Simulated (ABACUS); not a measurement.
Run report: NaF, geometry relaxation (part 1 of 2)

- system: NaF (2 atoms in the cell)
- method: Kohn-Sham DFT of a periodic cell, LDA, PseudoDojo NC SR 0.4.1 LDA stringent, no spin polarisation (ABACUS 3.10.1)

The structure derives from an entry of the Crystallography Open Database.

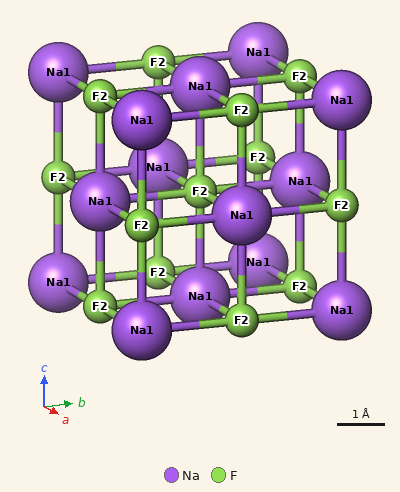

Figure 1. The starting structure (ball-and-stick view of the cell 4 times as large as that of the calculation, set on its symmetry axes, seen slightly off an axis; atoms are numbered from 1 in the order of the input).

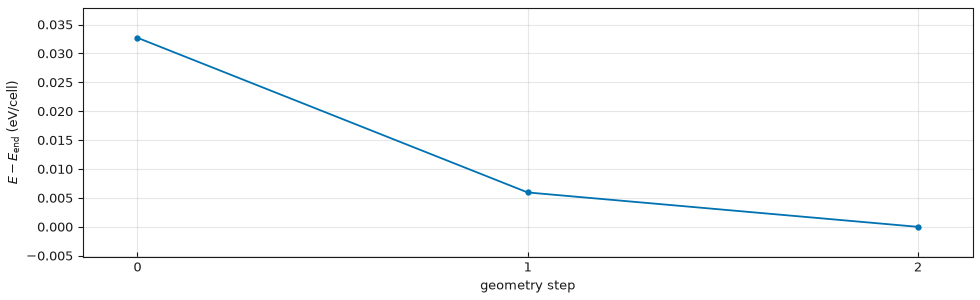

Figure 2. Progress of the relaxation, step by step (steps are counted from 0).

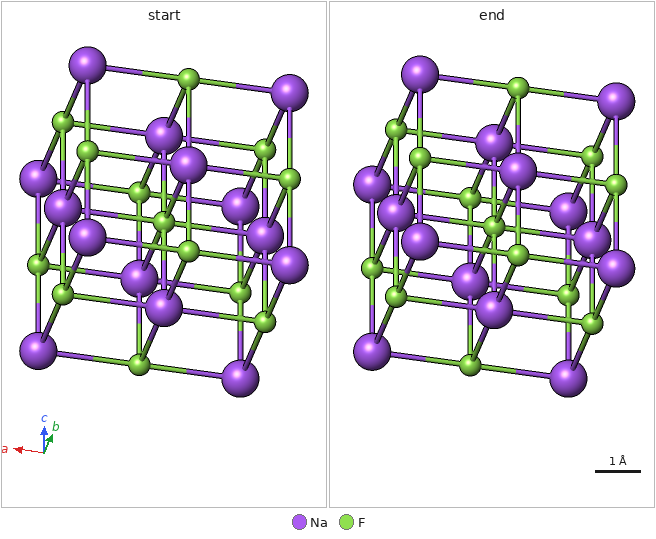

Figure 3. Before (left) and after (right) the relaxation, at one scale (ball-and-stick view of the cell 4 times as large as that of the calculation, set on its symmetry axes, seen at an oblique angle). After 2 geometry steps the energy has fallen by 32.7 meV per cell of the calculation. All forces vanish by symmetry, so only the cell relaxes. Pressure: −4.47 GPa at the start and −0.10 GPa at the end. No atom moves by more than 0.005 Å relative to the cell. The drawn cell changes as follows: a = b = c 4.640 → 4.505 Å (−2.9 %); the volume changes by −8.5 %. Among the contacts that change: Na1–F2 2.320 → 2.252 Å. The space group stays Fm-3m (No. 225). (Atoms are counted from 1 in the order of the input.)

These pictures come from the run below.

**Input**
```
INPUT_PARAMETERS
suffix              NaF
calculation         cell-relax
basis_type          pw
pseudo_dir          ./
symmetry            1
dft_functional      pz
ecutwfc             89
pseudo_rcut         10
nspin               1
nbands              12
ks_solver           dav
smearing_method     fd
smearing_sigma      0.00367493
scf_thr             1e-08
scf_nmax            100
mixing_type         broyden
mixing_beta         0.7
cal_force           1
cal_stress          1
relax_nmax          60
force_thr_ev        0.02
relax_method        cg
out_stru            1
stress_thr          1
kpar                4
```

**File STRU**
```
ATOMIC_SPECIES
Na 22.9898 Na.upf
F 18.9984 F.upf

LATTICE_CONSTANT
6.2001450499

LATTICE_VECTORS
0.0000000000 0.7071067812 0.7071067812
0.7071067812 0.0000000000 0.7071067812
0.7071067812 0.7071067812 0.0000000000

ATOMIC_POSITIONS
Cartesian

Na
0.0
1
0.0000000000 0.0000000000 0.0000000000 1 1 1

F
0.0
1
0.7071067812 0.7071067812 0.7071067812 1 1 1
```

**File KPT**
```
K_POINTS
0
Gamma
8 8 8 0 0 0
```

Run as:
```bash
OMP_NUM_THREADS=1 mpirun -np 4 abacus > log
```

**Log**
```
ABACUS v3.10.1

               Atomic-orbital Based Ab-initio Computation at UStc

 ------------------------------------------------------------------------------------

 READING GENERAL INFORMATION
                           global_out_dir = OUT.NaF/
                           global_in_card = INPUT
                               pseudo_dir = ./
                              orbital_dir =
                                    DSIZE = 4
                                    GSIZE = 1

 READING UNITCELL INFORMATION
                                    ntype = 2
                  lattice constant (Bohr) = 6.20015
              lattice constant (Angstrom) = 3.28097

 READING ATOM TYPE 1
                               atom label = Na
                      L=0, number of zeta = 1
                      L=1, number of zeta = 1
                      L=2, number of zeta = 1
             number of atom for this type = 1

 READING ATOM TYPE 2
                               atom label = F
                      L=0, number of zeta = 1
                      L=1, number of zeta = 1
                      L=2, number of zeta = 1
             number of atom for this type = 1

                        TOTAL ATOM NUMBER = 2
CARTESIAN COORDINATES ( UNIT =       6.200145049900 Bohr ).
    atom                   x                   y                   z     mag                  vx                  vy                  vz
tauc_Na1            0.0000000000        0.0000000000        0.0000000000  0.0000        0.0000000000        0.0000000000        0.0000000000
tauc_F1            0.7071067812        0.7071067812        0.7071067812  0.0000        0.0000000000        0.0000000000        0.0000000000

                          Volume (Bohr^3) = 168.535
                             Volume (A^3) = 24.9743

 Lattice vectors: (Cartesian coordinate: in unit of a_0)
                   +0           +0.707107           +0.707107
            +0.707107                  +0           +0.707107
            +0.707107           +0.707107                  +0
 Reciprocal vectors: (Cartesian coordinate: in unit of 2 pi/a_0)
            -0.707107           +0.707107           +0.707107
            +0.707107           -0.707107           +0.707107
            +0.707107           +0.707107           -0.707107
 The esolver type has been set to : ksdft_pw

                PAO radial cut off (Bohr) = 10

 Read in pseudopotential file is Na.upf
                     pseudopotential type = NC
          exchange-correlation functional = SLAPWNOGXNOGC
                 nonlocal core correction = 0
                        valence electrons = 9
                                     lmax = 1
                           number of zeta = 3
                     number of projectors = 4
                           L of projector = 0
                           L of projector = 0
                           L of projector = 1
                           L of projector = 1
 XC functional updated to : pz
          exchange-correlation functional = PZ
                PAO radial cut off (Bohr) = 10

 Read in pseudopotential file is F.upf
                     pseudopotential type = NC
          exchange-correlation functional = SLA PW NOGXNOGC
                 nonlocal core correction = 1
                        valence electrons = 7
                                     lmax = 2
                           number of zeta = 2
                     number of projectors = 5
                           L of projector = 0
                           L of projector = 0
                           L of projector = 1
                           L of projector = 1
                           L of projector = 2
 XC functional updated to : pz
          exchange-correlation functional = PZ
     initial pseudo atomic orbital number = 9

 SETUP THE ELECTRONS NUMBER
            electron number of element Na = 9
      total electron number of element Na = 9
             electron number of element F = 7
       total electron number of element F = 7
            AUTOSET number of electrons:  = 16
                           occupied bands = 8
                                   NBANDS = 12
                                   NLOCAL = 18

%%%%%%%%%%%%%%%%%%%%%%%%%%%%%%%%%%%%%%%%%%%%%%%%%%%%%%%%%%%%%%%%%%%%%%%%%%%%%%%%%%%%%%%%%%%%%%%%%%%%%%%%%%
 Warning: the number of valence electrons in pseudopotential > 1 for Na: [Ne] 3s1
 Pseudopotentials with additional electrons can yield (more) accurate outcomes, but may be less efficient.
 If you're confident that your chosen pseudopotential is appropriate, you can safely ignore this warning.
%%%%%%%%%%%%%%%%%%%%%%%%%%%%%%%%%%%%%%%%%%%%%%%%%%%%%%%%%%%%%%%%%%%%%%%%%%%%%%%%%%%%%%%%%%%%%%%%%%%%%%%%%%

 SETUP THE PLANE WAVE BASIS
 energy cutoff for charge/potential (unit:Ry) = 356
            fft grid for charge/potential = [ 40, 40, 40 ]
                        fft grid division = [ 1, 1, 1 ]
        big fft grid for charge/potential = [ 40, 40, 40 ]
                                     nbxx = 64000
                                     nrxx = 64000

 SETUP PLANE WAVES FOR CHARGE/POTENTIAL
                    number of plane waves = 19195
                         number of sticks = 955

 PARALLEL PW FOR CHARGE/POTENTIAL
     PROC   COLUMNS(POT)             PW
        1            955          19195
 --------------- sum -------------------
        1            955          19195
                            number of |g| = 234
                                  max |g| = 346
                                  min |g| = 0

----------- Double Check Mixing Parameters Begin ------------
mixing_type: broyden
mixing_beta: 0.7
mixing_gg0: 1
mixing_gg0_min: 0.1
mixing_ndim: 8
----------- Double Check Mixing Parameters End ------------

 LATTICE VECTORS: (CARTESIAN COORDINATE: IN UNIT OF A0)
                   +0           +0.707107           +0.707107
            +0.707107                  +0           +0.707107
            +0.707107           +0.707107                  +0
                       right hand lattice = 1
                                   NORM_A = 1
                                   NORM_B = 1
                                   NORM_C = 1
                           ALPHA (DEGREE) = 60
                           BETA  (DEGREE) = 60
                           GAMMA (DEGREE) = 60

 The lattice vectors have been changed (STRU_SIMPLE.cif)

(for optimal symmetric configuration:)
                             BRAVAIS TYPE = 3
                     BRAVAIS LATTICE NAME = 03. Cubic F (face-centered)
                                    ibrav = 3
                                    IBRAV = 3
                                  BRAVAIS = FACE CENTERED CUBIC
                       LATTICE CONSTANT A = 1.41421
Original cell was already a primitive cell.
                        ROTATION MATRICES = 48
              PURE POINT GROUP OPERATIONS = 48
                   SPACE GROUP OPERATIONS = 48
                              POINT GROUP = O_h
               POINT GROUP IN SPACE GROUP = O_h

 SETUP K-POINTS
                                    nspin = 1
                   Input type of k points = Monkhorst-Pack(Gamma)
                                   nkstot = 512
                       right hand lattice = 1
(for reciprocal lattice: )
                             BRAVAIS TYPE = 2
                     BRAVAIS LATTICE NAME = 02. Cubic I (body-centered)
                                    ibrav = 2
                       right hand lattice = 1
(for k-lattice: )
                             BRAVAIS TYPE = 2
                     BRAVAIS LATTICE NAME = 02. Cubic I (body-centered)
                                    ibrav = 2
                       right hand lattice = 1
                        ROTATION MATRICES = 48
                               nkstot_ibz = 29
K-POINTS REDUCTION ACCORDING TO SYMMETRY
     IBZ    DIRECT_X    DIRECT_Y    DIRECT_Z  WEIGHT  ibz2bz
       1  0.00000000  0.00000000  0.00000000  0.0020       0
       2  0.12500000  0.12500000  0.12500000  0.0156       1
       3  0.25000000  0.25000000  0.25000000  0.0156       2
       4  0.37500000  0.37500000  0.37500000  0.0156       3
       5  0.50000000  0.50000000  0.50000000  0.0078       4
       6  0.12500000  0.12500000  0.00000000  0.0117       9
       7  0.25000000  0.25000000  0.12500000  0.0469      10
       8  0.37500000  0.37500000  0.25000000  0.0469      11
       9  0.50000000  0.50000000  0.37500000  0.0469      12
      10  0.50000000  0.37500000  0.37500000  0.0469      13
      11  0.37500000  0.25000000  0.25000000  0.0469      14
      12  0.12500000  0.12500000  0.25000000  0.0234      15
      13  0.25000000  0.25000000  0.00000000  0.0117      18
      14  0.37500000  0.37500000  0.12500000  0.0469      19
      15  0.50000000  0.50000000  0.25000000  0.0469      20
      16 -0.37500000  0.37500000  0.37500000  0.0469      21
      17  0.50000000  0.25000000  0.25000000  0.0234      22
      18  0.37500000  0.37500000  0.00000000  0.0117      27
      19  0.50000000  0.50000000  0.12500000  0.0469      28
      20 -0.25000000  0.37500000  0.37500000  0.0234      29
      21  0.50000000  0.50000000  0.00000000  0.0059      36
      22  0.37500000  0.25000000  0.12500000  0.0469      83
      23  0.50000000  0.37500000  0.25000000  0.0938      84
      24  0.50000000  0.37500000 -0.37500000  0.0469      85
      25  0.50000000  0.37500000  0.12500000  0.0469      92
      26  0.50000000  0.37500000 -0.25000000  0.0938      93
      27 -0.37500000  0.37500000  0.25000000  0.0469      94
      28 -0.12500000  0.50000000  0.37500000  0.0234     101
      29  0.50000000  0.25000000 -0.25000000  0.0117     166

                               nkstot now = 29
[... K-POINTS DIRECT COORDINATES: 29 rows ...]

           k-point number in this process = 8
       minimum distributed K point number = 7
[... stars of the k points ...]

[... K-POINTS CARTESIAN COORDINATES: 8 rows ...]

[... K-POINTS DIRECT COORDINATES: 8 rows ...]

 SETUP PLANE WAVES FOR WAVE FUNCTIONS
     energy cutoff for wavefunc (unit:Ry) = 89
              fft grid for wave functions = [ 40, 40, 40 ]
                    number of plane waves = 2891
                         number of sticks = 265

 PARALLEL PW FOR WAVE FUNCTIONS
     PROC   COLUMNS(POT)             PW
        1            265           2891
 --------------- sum -------------------
        1            265           2891

 SETUP NONLOCAL PSEUDOPOTENTIALS IN PLANE WAVE BASIS
 Na non-local projectors:
 projector 1 L=0
 projector 2 L=0
 projector 3 L=1
 projector 4 L=1
 F non-local projectors:
 projector 1 L=0
 projector 2 L=0
 projector 3 L=1
 projector 4 L=1
 projector 5 L=2
      TOTAL NUMBER OF NONLOCAL PROJECTORS = 21

 Init Non-Local PseudoPotential table :
 Init Non-Local-Pseudopotential done.

                                     npwx = 2421

 Make real space PAO into reciprocal space.
       max mesh points in Pseudopotential = 1001
     dq(describe PAO in reciprocal space) = 0.01
                                    max q = 1894

 number of pseudo atomic orbitals for Na is 3
WARNING: norm of atomic wavefunction # 3 of atomic type Na is 0.997231, renormalized

 number of pseudo atomic orbitals for F is 2

 -------------------------------------------
 STEP OF RELAXATION : 1
 -------------------------------------------
                                 init_chg = atomic

 PW ALGORITHM --------------- ION=   1  ELEC=   1--------------------------------

 Density error is 0.187126589489
                          Error Threshold = 0.01
----------------------------------------------------------
     Energy           Rydberg                 eV
----------------------------------------------------------
 E_KohnSham     -140.5323979060      -1912.0413651255
 E_Harris       -138.8512965128      -1889.1688072620
 E_Fermi        0.3091400667         4.2060663869
----------------------------------------------------------

 PW ALGORITHM --------------- ION=   1  ELEC=   2--------------------------------

 Density error is 0.107507746933
                          Error Threshold = 0.0011695411843
----------------------------------------------------------
     Energy           Rydberg                 eV
----------------------------------------------------------
 E_KohnSham     -140.5817575716      -1912.7129378290
 E_Harris       -142.1969142601      -1934.6882719548
 E_Fermi        0.2919441396         3.9721037956
----------------------------------------------------------

 PW ALGORITHM --------------- ION=   1  ELEC=   3--------------------------------

 Density error is 0.0017758620451
                          Error Threshold = 0.00067192341833
----------------------------------------------------------
     Energy           Rydberg                 eV
----------------------------------------------------------
 E_KohnSham     -140.6036008969      -1913.0101315151
 E_Harris       -140.4846501089      -1911.3917230169
 E_Fermi        0.2979674682         4.0540553867
```
